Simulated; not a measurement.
Au

Input file:

```
crystal:
  lattice:
    - [3.2745682557, 0.0, 0.0]
    - [0.0, 3.2745682557, 0.0]
    - [0.0, 0.0, 3.1124609163]
  atoms:
    - { symbol: Au, position: [0.0, 0.0, 0.0] }
    - { symbol: Au, position: [0.5, 0.5, 0.5] }
basis:
  ecutwfc: 420
kpoints:
  mp_grid: { grid: [16, 16, 16] }
hamiltonian:
  xc: pbesol
scf:
  occupations: { method: gaussian, width: 0.1 }
output:
  forces: true
  stress: true
  eigenvalues: true
  write_density: true
  write_potential: true
  elf: true
  volumetric_format: npy
relax:
  adjacent_minimum: "off"
  f_tol: 0.008
  max_steps: 40
  cell: { stress_tol: 0.015, fix: [c, angles] }
```

Run with:

```sh
dft run input.yaml --threads 1 --pin off --max-ram 2560MiB --backend cpu --events-out ev --progress --plain --runs-dir out
```

Below, planes, directions and counts refer to the conventional cell (a = 3.31 Å, b = 3.31 Å, c = 3.11 Å, α = 90.00°, β = 90.00°, γ = 90.00°).

The fields are those of the run's last geometry, not of the input's.

Space group I4/mmm; a structure from a database of computed crystals, not necessarily the ambient phase; changed on purpose from its base cell (uniaxial strain along c, a, b and atoms relaxed: -4.0 %).

Computed with DFT PBEsol, scalar-relativistic, plane waves, PAW.

### What can the converged valence pseudo-density and electron localisation function tell about the bonding?

Au–Au (2.81 Å): ρ at the midpoint is about 0.33 e/Å³; the ELF is about 0.25 at the midpoint; no localised pair shows between them.

### Does the calculation make it a metal, or give it a gap?

It has no gap at the Fermi level at this level of theory.

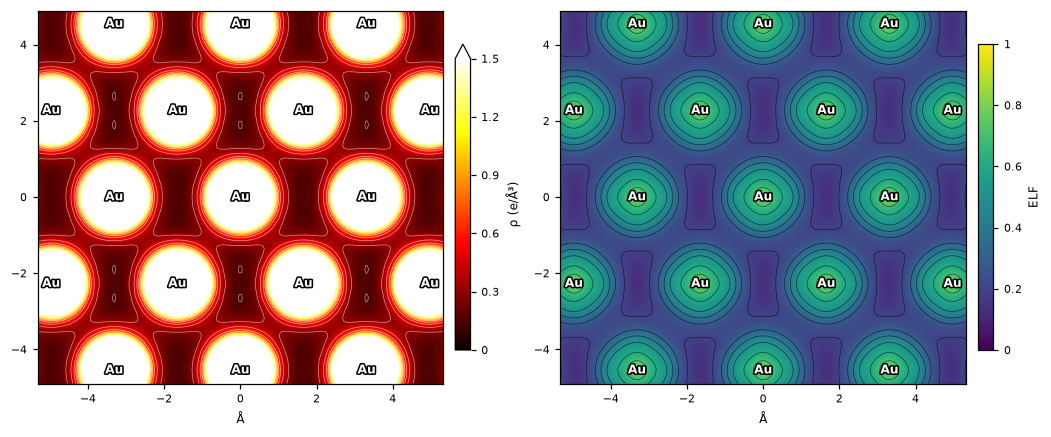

Computed valence pseudo-density and electron localisation function on the (101) plane of the conventional cell, in this order. 

In a PAW calculation such maps are meaningful between the atoms, not at the nuclei.

The PBEsol cell relaxation behind this (2 atoms in its input) took 37 s (wall time) on one thread of Intel Xeon 6975P-C (Granite Rapids), with a peak memory of 0.58 GiB. The host was shared, and the program was a development build.
